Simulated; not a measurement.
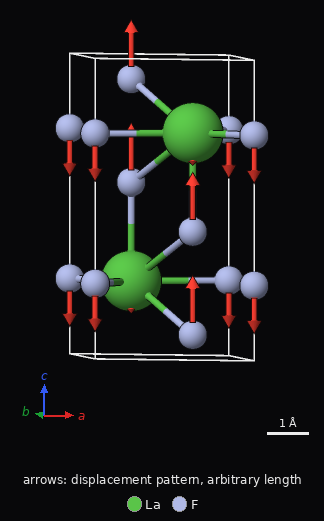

One vibrational mode of a crystal of LaF₃ at the zone centre. The red arrows are the displacements of the atoms (eigenvector over the root of the mass), of arbitrary overall length and sign. A ball-and-stick model of the cell of the calculation, seen from a free direction.

Method: DFT PBE, scalar-relativistic, plane waves, PAW. (plane-wave cutoff 420 eV; k-point mesh 6 × 6 × 4; occupations fixed; no spin polarisation)

Frequencies are those without the non-analytic (LO–TO) term.

**Give the symmetry, activity and frequency of this mode.**

This is the A₂u mode at 216 cm⁻¹, optical level 6 of 14, counted from below, infrared-active by symmetry. The F (4f) sublattice moves against the F (2b) and La sublattices, along c; it stretches short F–La bonds (2.43 Å); the kinetic energy is shared as F 92 %, La 8 %. Its infrared intensity is 13 (D/Å)²/amu.

A run of the PBE phonon calculation behind this took 4.6 min of wall time on one thread of Intel Xeon 6975P-C (Granite Rapids), with a peak memory of 1.2 GiB. The host was shared with other jobs. The program was a development build.
